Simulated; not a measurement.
## Electronic structure of SiGe in real space

```
Si Ge
1.0
     3.84588    0.00000    0.00000
     0.00000    6.76271    0.00000
     0.00000    0.00000    6.45078
Si Ge
4 4
Direct
  0.50000 0.16667 0.87461
  0.00000 0.66667 0.87461
  0.00000 0.33333 0.37461
  0.50000 0.83333 0.37461
  0.50000 0.16667 0.50039
  0.00000 0.66667 0.50039
  0.00000 0.33333 0.00039
  0.50000 0.83333 0.00039
```

Space group Cmc2₁; a structure from a database of computed crystals, not necessarily the ambient phase; changed on purpose from its base cell (strain -0.0150 x Voigt [1, 0, 0, 0, 0, 0], atoms carried along).

Computed with DFT PBEsol, scalar-relativistic, plane waves, PAW.

Core electrons are frozen (PAW), and the valence fields are smoothed inside the atomic spheres.

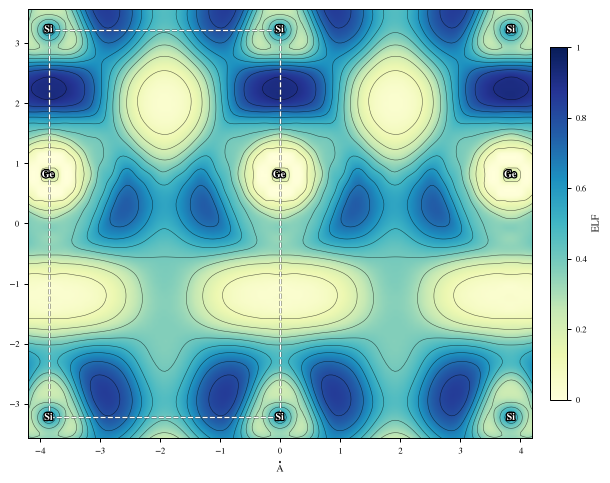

Figure 1. Electron localisation function on the (010) plane of the conventional cell.

### Read the bonding off the picture.

The section cuts through Si and Ge sites.
Si–Ge (2.41 Å): the ELF peaks at about 0.90 between the atoms (localised, covalent bonding).

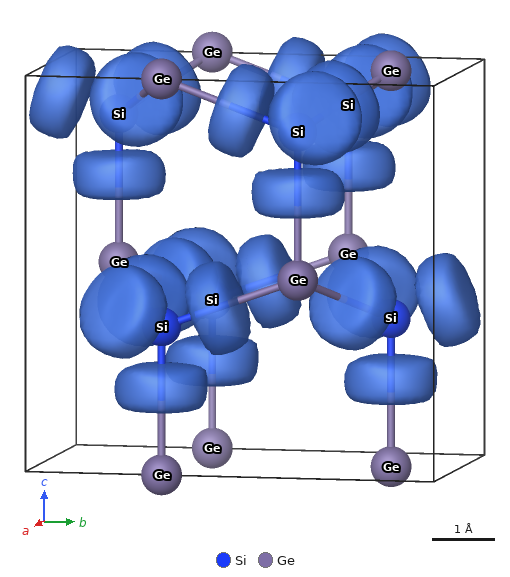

Figure 2. Isosurface of the electron localisation function at 0.7 (blue), seen slightly off an axis. Only the valence region is drawn (cores and ρ < 0.01 e/Å³ removed). Sticks mark near contacts.

### What do the ELF domains correspond to?

The surface consists of 16 regions between bonded Ge–Si atoms (shared pairs), counted in one cell of 8 atoms. Regions shared between cells count once. Profiles from the grid: Si–Ge (2.37 Å): the ELF peaks at about 0.90 between the atoms: a shared electron pair.

### Metal or insulator at this level of theory?

It is gapped, with a Kohn–Sham gap of 0.28 eV on the k-point mesh (the band edges may lie off the mesh, which would make the gap smaller).

The PBEsol single point behind this (4 atoms in its input) took 11 s on one thread of AMD EPYC 9R45 (Zen 5), with a peak memory of 0.56 GiB. Command: `dft run input.yaml --threads 1 --pin off --max-ram 2560MiB --backend cpu --events-out ev --progress --plain --runs-dir out`. The host was shared with other jobs. The program was a development build.
